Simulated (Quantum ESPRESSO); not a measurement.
## CoO: geometry relaxation (part 2 of 3)

CoO (R3m, 2 atoms in the cell); Kohn-Sham DFT of a periodic cell, PBEsol, GBRV 1.5 PBEsol, spin-polarised (Quantum ESPRESSO 7.5); cutoff 761.92 eV, 6×6×6 k-mesh, fermi-dirac of 0.05 eV, collinear spins. The structure derives from a Materials Project entry.

Geometry of the input (Å; fractional positions):
```
1.6022  0.9250  2.5665
-1.6022  0.9250  2.5665
0.0000  -1.8501  2.5665
Co 0.9990  0.9990  0.9990
O  0.7510  0.7510  0.7510
```

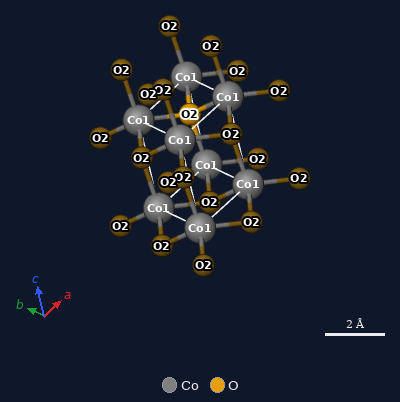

The structure as given in the input (ball-and-stick view of the cell of the calculation, seen slightly off an axis; neighbours outside the cell are drawn fainter; atoms are numbered from 1 in the order of the input). An atom can appear more than once, as a periodic image.

What the program printed, continued:
```
   -85.7967 -49.1980 -49.1928 -49.1653  -8.8143   3.9772   4.6866   4.7029
     7.9902   8.2558   9.6787  10.0867  10.7807  13.7210  21.6531  22.3763
    25.6118  27.8654  29.5812  32.6757  34.3457

          k =-0.0000 1.0170-0.0916 (  1097 PWs)   bands (ev):

   -85.7961 -49.2068 -49.1946 -49.1661  -8.5449   3.9016   4.7401   4.9425
     8.0312   8.2474   8.6137   9.6622  10.2426  16.0563  19.0311  22.0664
    24.8495  29.5503  30.0820  32.8122  36.7106

          k =-0.0000 0.7627-0.0000 (  1100 PWs)   bands (ev):

   -85.7960 -49.2095 -49.1957 -49.1642  -8.4943   3.8648   4.8860   5.0205
     7.9419   8.2548   8.3199   9.8217   9.9019  16.6403  18.4307  22.4828
    24.4316  28.2828  32.6096  32.7728  36.0096

          k =-0.0000 0.5085 0.0916 (  1080 PWs)   bands (ev):

   -85.7965 -49.2039 -49.1951 -49.1611  -8.7150   3.7875   4.8600   4.9601
     7.8699   8.2896   9.2300  10.0806  10.2977  14.3219  20.9626  23.1236
    24.3936  26.8056  32.4931  32.7630  36.0489

          k =-0.2202-0.1271 0.4582 (  1090 PWs)   bands (ev):

   -85.7964 -49.1967 -49.1954 -49.1689  -8.7060   3.8349   4.7667   4.8065
     7.8972   8.3208   9.3565  10.2139  10.3585  14.2744  20.9802  23.0492
    24.2191  26.7009  32.0431  32.6134  35.8639

          k =-0.2202 1.1441 0.0000 (  1088 PWs)   bands (ev):

   -85.7959 -49.2033 -49.1969 -49.1699  -8.4942   3.8786   4.7507   5.0961
     7.8687   8.2874   8.9040   9.2072  10.0634  16.0045  20.4710  20.9966
    24.1904  27.5551  32.1277  34.6135  36.7052

          k =-0.2202 0.8899 0.0916 (  1092 PWs)   bands (ev):

   -85.7957 -49.2075 -49.1991 -49.1678  -8.3918   4.1631   4.6653   5.2859
     7.6091   8.1129   8.4745   9.1169   9.8020  17.5959  19.0549  21.1427
    23.5409  29.0655  31.1048  35.5082  35.8413

          k =-0.2202 0.6356 0.1833 (  1087 PWs)   bands (ev):

   -85.7960 -49.2066 -49.1987 -49.1641  -8.5014   3.8796   4.8469   5.1861
     7.8270   8.1828   8.7923   9.1353  10.0852  16.0282  20.5458  21.0671
    24.2122  27.6435  32.3924  34.5846  36.6102

          k = 0.8807 0.5085-0.4582 (  1095 PWs)   bands (ev):

   -85.7956 -49.2049 -49.1985 -49.1714  -8.3901   3.6972   5.1677   5.2054
     7.6752   8.3790   8.5420   9.3956   9.4174  16.1892  20.3768  21.2565
    24.5304  25.6837  33.6784  34.9686  37.1040

          k = 0.8807 0.2542-0.3666 (  1092 PWs)   bands (ev):

   -85.7955 -49.2065 -49.2009 -49.1694  -8.3412   3.9121   5.0093   5.4634
     7.5443   8.0457   8.6226   8.7275   9.6294  17.0250  20.5703  20.9819
    22.7856  27.5250  33.4946  34.0413  35.9671

          k = 0.8807-0.0000-0.2749 (  1094 PWs)   bands (ev):

   -85.7957 -49.2066 -49.2021 -49.1655  -8.3942   4.1810   4.6790   5.3131
     7.5904   8.1036   8.4914   8.9935   9.8331  17.6324  18.9928  21.2890
    23.5404  28.9110  31.3990  35.3137  35.7773

          k = 0.6606 0.3814-0.2749 (  1094 PWs)   bands (ev):

   -85.7957 -49.2082 -49.1983 -49.1678  -8.3950   3.7061   5.2291   5.2969
     7.5368   8.3468   8.4446   9.3335   9.5131  16.2084  20.4962  21.2037
    24.6194  25.6424  33.7157  35.2690  36.9059

          k =-0.0000-0.0000 0.5498 (  1089 PWs)   bands (ev):

   -85.7964 -49.1941 -49.1941 -49.1733  -8.6960   3.8829   4.6797   4.6797
     8.1890   8.1890   8.9336  10.5616  10.5616  14.5181  19.5955  24.3371
    24.3371  28.2550  30.3790  30.3790  36.7444

          k =-0.0000 1.2712 0.0916 (  1096 PWs)   bands (ev):

   -85.7960 -49.1989 -49.1948 -49.1746  -8.5372   4.0032   4.5781   4.8405
     8.0795   8.2528   8.6795   9.6943  10.3735  16.0632  19.0487  21.9802
    24.5529  29.5980  30.2873  32.4007  36.5841

          k =-0.0000 1.0170 0.1833 (  1109 PWs)   bands (ev):

   -85.7956 -49.2057 -49.1970 -49.1721  -8.3873   4.1292   4.7495   5.1115
     7.5834   8.1283   8.6516   9.1714   9.7967  17.5728  19.0710  20.6111
    24.5470  27.4924  32.6641  35.3568  36.1955

          k = 1.1009 0.6356-0.3666 (  1096 PWs)   bands (ev):

   -85.7958 -49.1982 -49.1961 -49.1764  -8.4817   3.9327   4.6871   4.8653
     8.0857   8.3140   8.3811   9.9191  10.0277  16.6037  18.4033  22.4284
    24.1069  28.3170  32.0513  32.8577  36.0045

          k = 1.1009 0.3814-0.2749 (  1092 PWs)   bands (ev):

   -85.7956 -49.2029 -49.1981 -49.1740  -8.3852   4.1712   4.5891   5.1793
     7.7118   8.2020   8.5325   9.0858   9.8590  17.6017  18.9272  21.1826
    23.4470  28.9472  31.1548  35.5276  35.7908

          k = 0.0000 0.0000-0.8248 (  1092 PWs)   bands (ev):

   -85.7959 -49.1950 -49.1950 -49.1788  -8.5251   3.7882   4.7349   4.7349
     8.2912   8.2996   8.2996  10.3060  10.3060  16.3068  17.7449  23.9507
    23.9507  28.0529  31.9119  31.9119  35.9407

 ------ SPIN DOWN ----------

          k = 0.0000 0.0000 0.0000 (  1079 PWs)   bands (ev):

   -82.5391 -46.0530 -46.0530 -46.0415  -8.5844   5.7125   5.7125   6.0243
    10.4991  10.4991  11.2913  13.2762  13.4530  13.4530  25.1031  25.1031
    25.7179  31.0204  31.2100  31.2100  31.5996

          k = 0.0000-0.2542 0.0916 (  1085 PWs)   bands (ev):

   -82.5387 -46.0590 -46.0539 -46.0430  -8.4171   5.1869   5.8109   6.0520
    10.4459  10.4747  12.1016  13.0872  13.2490  13.3607  22.9217  25.4007
    25.7579  29.5050  30.1424  30.4224  35.1320

          k = 0.0000-0.5085 0.1833 (  1079 PWs)   bands (ev):

   -82.5377 -46.0715 -46.0558 -46.0455  -8.0700   4.4643   5.9935   6.1267
    10.4799  10.5940  11.4589  12.7242  12.7935  15.1584  20.0490  25.3014
    25.3506  28.7081  30.7850  31.2954  37.6427

          k = 0.0000 0.7627-0.2749 (  1088 PWs)   bands (ev):

   -82.5372 -46.0779 -46.0568 -46.0466  -7.8897   4.2130   6.0747   6.1496
    10.6135  10.7589  10.9172  12.3586  12.4979  16.8268  18.4450  24.9186
    25.1021  28.4272  32.2848  32.8219  36.7864

          k =-0.2202-0.1271 0.1833 (  1088 PWs)   bands (ev):

   -82.5385 -46.0582 -46.0555 -46.0452  -8.3611   5.1139   5.8075   6.0244
    10.2543  10.5971  12.5401  12.9206  13.0514  13.3609  23.8377  24.8310
    25.1624  26.2269  33.4988  33.7279  34.0703

          k =-0.2202-0.3814 0.2749 (  1086 PWs)   bands (ev):

   -82.5377 -46.0675 -46.0577 -46.0478  -8.0752   4.6120   5.8868   6.1307
    10.1663  10.7011  11.8330  12.5348  12.7136  14.9478  21.4191  23.9569
    25.1266  27.0845  32.5237  33.4521  36.3445

          k =-0.2202 0.8899-0.1833 (  1093 PWs)   bands (ev):

   -82.5371 -46.0754 -46.0601 -46.0488  -7.8399   4.4615   5.8152   6.1999
    10.3516  10.7165  10.9312  12.1895  12.3237  17.2932  19.0944  23.3275
    25.0707  28.8028  32.4879  33.7326  36.3571

          k =-0.2202 0.6356-0.0916 (  1094 PWs)   bands (ev):

   -82.5372 -46.0736 -46.0603 -46.0473  -7.9004   4.5525   5.7679   6.1875
    10.4777  10.5882  11.0121  12.0474  12.6586  16.7908  19.6850  22.8058
    25.5185  30.1280  31.1121  33.0824  36.6426

          k =-0.2202 0.3814 0.0000 (  1075 PWs)   bands (ev):

   -82.5380 -46.0655 -46.0572 -46.0445  -8.1916   4.7914   5.8347   6.1216
    10.3416  10.5630  12.0420  12.3309  13.0838  14.5264  22.1879  22.8908
    26.5032  28.5878  30.3707  33.3384  34.6506

          k =-0.4404-0.2542 0.3666 (  1085 PWs)   bands (ev):

   -82.5372 -46.0698 -46.0606 -46.0513  -7.9068   4.3819   6.0537   6.2564
     9.8629  10.7967  11.8868  12.1646  12.1700  15.4749  22.4333  22.7205
    25.0620  25.3468  33.9012  35.1384  38.8508

          k =-0.4404 1.0170-0.0916 (  1090 PWs)   bands (ev):

   -82.5367 -46.0734 -46.0642 -46.0524  -7.7337   4.4386   5.9163   6.3421
     9.8896  10.7911  10.9799  11.8718  11.9716  17.1135  21.1023  22.0214
    25.4050  26.1284  34.0540  35.6646  37.6201

          k =-0.4404 0.7627-0.0000 (  1097 PWs)   bands (ev):

   -82.5367 -46.0718 -46.0674 -46.0506  -7.7327   4.9819   5.2899   6.3004
     9.9210  10.6038  10.9987  11.7143  12.2320  18.5742  19.6624  21.3969
    25.3698  28.0490  33.4710  35.3780  36.7579

          k = 0.6606 0.3814-0.5498 (  1100 PWs)   bands (ev):

   -82.5365 -46.0758 -46.0631 -46.0540  -7.6770   4.2083   6.2150   6.4176
     9.8566  10.8974  11.0139  11.6497  11.6803  16.8520  21.3228  22.3430
    25.4154  25.7059  32.8497  35.9345  39.2788

          k =-0.0000-0.0000 0.2749 (  1073 PWs)   bands (ev):

   -82.5386 -46.0541 -46.0541 -46.0482  -8.4127   5.4019   5.7683   5.7683
    10.4697  10.4697  12.2489  13.0974  13.3174  13.3174  23.2425  25.3094
    25.3094  29.5409  30.0879  30.0879  35.2489

          k =-0.0000-0.2542 0.3666 (  1090 PWs)   bands (ev):

   -82.5380 -46.0623 -46.0548 -46.0507  -8.1843   4.8622   5.8193   5.9073
    10.3123  10.6349  12.2831  12.3759  13.1475  14.4213  22.1066  23.0161
    26.3448  28.3008  30.1349  33.1672  34.8035

          k =-0.0000 1.0170-0.0916 (  1097 PWs)   bands (ev):

   -82.5372 -46.0730 -46.0570 -46.0518  -7.8949   4.5410   5.7825   6.0721
    10.4010  10.7306  11.1370  12.1288  12.6194  16.7519  19.6400  22.7405
    25.5271  30.1119  30.6469  33.3069  37.2073

          k =-0.0000 0.7627-0.0000 (  1100 PWs)   bands (ev):

   -82.5371 -46.0757 -46.0584 -46.0501  -7.8403   4.4670   5.9030   6.1055
    10.4053  10.6558  10.8934  12.2329  12.3225  17.3263  19.1055  23.2037
    25.0616  28.8396  33.0510  33.4235  36.5703

          k =-0.0000 0.5085 0.0916 (  1080 PWs)   bands (ev):

   -82.5377 -46.0685 -46.0576 -46.0467  -8.0781   4.6117   5.9813   6.0912
    10.1900  10.6542  11.7292  12.5348  12.6859  15.0150  21.5260  23.8200
    24.9526  27.3932  32.9073  33.3249  36.6516

          k =-0.2202-0.1271 0.4582 (  1090 PWs)   bands (ev):

   -82.5376 -46.0620 -46.0580 -46.0538  -8.0684   4.6794   5.8889   5.9156
    10.2031  10.7085  11.9352  12.6644  12.7329  14.9231  21.5477  23.7683
    24.7915  27.2594  32.5072  33.0949  36.4184

          k =-0.2202 1.1441 0.0000 (  1088 PWs)   bands (ev):

   -82.5370 -46.0692 -46.0604 -46.0552  -7.8407   4.6179   5.7042   6.1146
    10.1761  10.7584  11.2362  11.9073  12.4956  16.7714  21.0355  21.8009
    24.8247  28.1640  32.6415  35.0875  37.1939

          k =-0.2202 0.8899 0.0916 (  1092 PWs)   bands (ev):

   -82.5367 -46.0732 -46.0633 -46.0537  -7.7301   4.8544   5.4571   6.2184
    10.0232  10.5384  10.9465  11.7997  12.2406  18.5187  19.6395  21.9051
    24.1427  29.7783  31.5760  35.9015  36.2578

          k =-0.2202 0.6356 0.1833 (  1087 PWs)   bands (ev):

   -82.5371 -46.0721 -46.0624 -46.0498  -7.8485   4.6076   5.7719   6.2194
    10.1482  10.6349  11.0826  11.8875  12.5124  16.8066  21.1354  21.8171
    24.8638  28.2584  32.9524  35.0163  36.9602

          k = 0.8807 0.5085-0.4582 (  1095 PWs)   bands (ev):

   -82.5367 -46.0718 -46.0617 -46.0570  -7.7287   4.4285   6.0363   6.1228
     9.9491  10.8262  11.0635  11.9097  11.9592  17.0585  21.0991  22.0200
    25.1436  26.2845  34.1858  35.3748  37.5497

          k = 0.8807 0.2542-0.3666 (  1092 PWs)   bands (ev):

   -82.5365 -46.0728 -46.0649 -46.0553  -7.6758   4.6472   5.7700   6.2657
     9.8004  10.5569  10.9513  11.6328  12.0905  17.9894  21.3014  21.7214
    23.3446  28.1882  34.0209  34.5030  36.3064

          k = 0.8807-0.0000-0.2749 (  1094 PWs)   bands (ev):

   -82.5367 -46.0728 -46.0661 -46.0510  -7.7327   4.8592   5.4545   6.2759
     9.9764  10.5015  10.9668  11.7236  12.2672  18.5710  19.5750  22.0097
    24.1811  29.6221  31.8832  35.6840  36.1798

          k = 0.6606 0.3814-0.2749 (  1094 PWs)   bands (ev):

   -82.5367 -46.0743 -46.0615 -46.0542  -7.7340   4.4326   6.0938   6.1755
     9.8689  10.7849  10.9352  11.9059  12.0145  17.0852  21.2108  21.9603
    25.2274  26.2469  34.2263  35.7138  37.3628

          k =-0.0000-0.0000 0.5498 (  1089 PWs)   bands (ev):

   -82.5376 -46.0616 -46.0563 -46.0563  -8.0570   4.6101   5.8535   5.8535
    10.5643  10.5643  11.5897  12.9284  12.9284  15.1610  20.1307  24.9861
    24.9861  28.7850  30.8844  30.8844  37.3693

          k =-0.0000 1.2712 0.0916 (  1096 PWs)   bands (ev):

   -82.5371 -46.0651 -46.0603 -46.0573  -7.8864   4.6537   5.6013   5.9720
    10.4694  10.7248  11.2196  12.1612  12.7497  16.7739  19.6476  22.6703
    25.2352  30.1792  30.8174  32.8959  36.9540

          k =-0.0000 1.0170 0.1833 (  1109 PWs)   bands (ev):

   -82.5367 -46.0710 -46.0599 -46.0597  -7.7252   4.9233   5.3626   6.1284
    10.0480  10.5764  11.1464  11.7461  12.2525  18.4821  19.6489  21.3787
    25.1877  28.0912  33.2451  35.7184  36.7907

          k = 1.1009 0.6356-0.3666 (  1096 PWs)   bands (ev):

   -82.5369 -46.0666 -46.0602 -46.0589  -7.8265   4.5567   5.6926   5.9566
    10.4735  10.7493  11.0416  12.3278  12.4290  17.2675  19.1014  23.1668
    24.7451  28.8797  32.5232  33.4319  36.4694

          k = 1.1009 0.3814-0.2749 (  1092 PWs)   bands (ev):

   -82.5366 -46.0680 -46.0631 -46.0597  -7.7229   4.8999   5.3808   6.1016
    10.1246  10.6130  11.0030  11.7699  12.3034  18.5196  19.5157  21.9676
    24.0432  29.6381  31.6114  35.9567  36.1981

          k = 0.0000 0.0000-0.8248 (  1092 PWs)   bands (ev):

   -82.5370 -46.0683 -46.0574 -46.0574  -7.8726   4.3406   5.8811   5.8811
    10.7247  10.7247  11.0608  12.6388  12.6388  16.8056  18.5049  24.6215
    24.6215  28.5612  32.4911  32.4911  36.5713

     the Fermi energy is    10.8843 ev

!    total energy              =    -330.44994625 Ry
     estimated scf accuracy    <          1.4E-12 Ry
     smearing contrib. (-TS)   =      -0.00152170 Ry
     internal energy E=F+TS    =    -330.44842454 Ry

     The total energy is F=E-TS. E is the sum of the following terms:
     one-electron contribution =    -214.71136363 Ry
     hartree contribution      =     118.13081597 Ry
     xc contribution           =     -39.50052216 Ry
     ewald contribution        =    -194.36735472 Ry

     total magnetization       =     2.91 Bohr mag/cell
     absolute magnetization    =     2.93 Bohr mag/cell

     convergence has been achieved in  11 iterations

     Forces acting on atoms (cartesian axes, Ry/au):

     atom    1 type  1   force =     0.00000000    0.00000000   -0.00002020
     atom    2 type  2   force =    -0.00000000   -0.00000000    0.00002020

     Total force =     0.000029     Total SCF correction =     0.000003
     SCF correction compared to forces is large: reduce conv_thr to get better values

     Computing stress (Cartesian axis) and pressure

          total   stress  (Ry/bohr**3)                   (kbar)     P=      -72.62
  -0.00047128   0.00000000   0.00000000          -69.33        0.00        0.00
   0.00000000  -0.00047128  -0.00000000            0.00      -69.33       -0.00
   0.00000000   0.00000000  -0.00053847            0.00        0.00      -79.21

     Energy error            =      4.1E-05 Ry
     Gradient error          =      2.0E-05 Ry/Bohr

     number of scf cycles    =   6
     number of bfgs steps    =   5

     energy             old  =    -330.4499048034 Ry
     energy             new  =    -330.4499462452 Ry

     CASE: energy            _new < energy            _old

     new trust radius        =       0.0002064282 bohr
     new conv_thr            =            4.0E-12 Ry

ATOMIC_POSITIONS (crystal)
Co               1.0039584635        1.0039584635        1.0039584635
O                0.7460408865        0.7460408865        0.7460408865

     NEW-OLD atomic charge density approx. for the potential

     Check: negative core charge=   -0.000023
     Generating pointlists ...

     Self-consistent Calculation

     iteration #  1     ecut=    56.00 Ry     beta= 0.30
     Davidson diagonalization with overlap
     ethr =  1.00E-06,  avg # of iterations =  2.0

     Threshold (ethr) on eigenvalues was too large:
     Diagonalizing with lowered threshold

     Davidson diagonalization with overlap
     ethr =  3.64E-11,  avg # of iterations =  3.6

     total energy              =    -330.44994625 Ry
     estimated scf accuracy    <          7.1E-09 Ry

     total magnetization       =     2.91 Bohr mag/cell
     absolute magnetization    =     2.93 Bohr mag/cell

     iteration #  2     ecut=    56.00 Ry     beta= 0.30
     Davidson diagonalization with overlap
     ethr =  3.08E-11,  avg # of iterations =  1.0

     total energy              =    -330.44994625 Ry
     estimated scf accuracy    <          3.2E-09 Ry

     total magnetization       =     2.91 Bohr mag/cell
     absolute magnetization    =     2.93 Bohr mag/cell

     iteration #  3     ecut=    56.00 Ry     beta= 0.30
     Davidson diagonalization with overlap
     ethr =  1.37E-11,  avg # of iterations =  1.0

     total energy              =    -330.44994625 Ry
     estimated scf accuracy    <          1.3E-09 Ry

     total magnetization       =     2.91 Bohr mag/cell
     absolute magnetization    =     2.93 Bohr mag/cell

     iteration #  4     ecut=    56.00 Ry     beta= 0.30
     Davidson diagonalization with overlap
     ethr =  5.77E-12,  avg # of iterations =  1.0

     total energy              =    -330.44994625 Ry
     estimated scf accuracy    <          7.9E-11 Ry

     total magnetization       =     2.91 Bohr mag/cell
     absolute magnetization    =     2.93 Bohr mag/cell

     iteration #  5     ecut=    56.00 Ry     beta= 0.30
     Davidson diagonalization with overlap
     ethr =  3.45E-13,  avg # of iterations =  2.0

     total energy              =    -330.44994625 Ry
     estimated scf accuracy    <          5.8E-12 Ry

     total magnetization       =     2.91 Bohr mag/cell
     absolute magnetization    =     2.93 Bohr mag/cell

     iteration #  6     ecut=    56.00 Ry     beta= 0.30
     Davidson diagonalization with overlap
     ethr =  1.00E-13,  avg # of iterations =  1.0

     Magnetic moment per site  (integrated on atomic sphere of radius R)
     atom   1 (R=0.186)  charge= 14.0995  magn=  2.3363
     atom   2 (R=0.186)  charge=  5.2446  magn=  0.3468

     End of self-consistent calculation

 ------ SPIN UP ------------

          k = 0.0000 0.0000 0.0000 (  1079 PWs)   bands (ev):

   -85.7976 -49.1911 -49.1911 -49.1568  -9.1899   4.4556   4.4556   4.7193
     8.1712   8.1712  10.7115  11.0375  11.0944  11.0944  24.6050  24.6050
    25.1720  30.6885  30.6885  30.8172  31.0695

          k = 0.0000-0.2542 0.0916 (  1085 PWs)   bands (ev):

   -85.7972 -49.1959 -49.1919 -49.1582  -9.0325   4.1413   4.5782   4.7826
     8.1252   8.1378  10.1041  10.7887  10.8782  12.2770  22.4543  24.8574
    25.1703  29.0758  29.5851  29.8632  34.7512

          k = 0.0000-0.5085 0.1833 (  1079 PWs)   bands (ev):

   -85.7964 -49.2057 -49.1935 -49.1607  -8.7080   3.7507   4.8166   4.9183
     8.1383   8.1953   8.8546  10.3598  10.4373  14.5160  19.5150  24.6456
    24.7167  28.2427  30.2087  30.7476  37.0097

          k = 0.0000 0.7627-0.2749 (  1088 PWs)   bands (ev):

   -85.7960 -49.2106 -49.1943 -49.1619  -8.5407   3.6743   4.9278   4.9696
     8.1616   8.2363   8.3308  10.0220  10.1838  16.3490  17.6716  24.2468
    24.4356  27.9920  31.6322  32.2173  36.1608

          k =-0.2202-0.1271 0.1833 (  1088 PWs)   bands (ev):

   -85.7971 -49.1952 -49.1932 -49.1600  -8.9798   4.0646   4.6153   4.8011
     7.9567   8.2484  10.3513  10.5447  10.6314  12.5314  23.2676  24.3224
    24.6243  25.6590  32.9981  33.2205  33.6611
```

Run time: the PBEsol relaxation behind this (2 atoms in its input) needed 92 s of wall time on 2 MPI ranks of Arm Neoverse V2. Launch command: `OMP_NUM_THREADS=1 mpirun -n 2 pw.x -nk 2 -in pw.in > pw.out`. The host was shared with other jobs, which can slow a run.
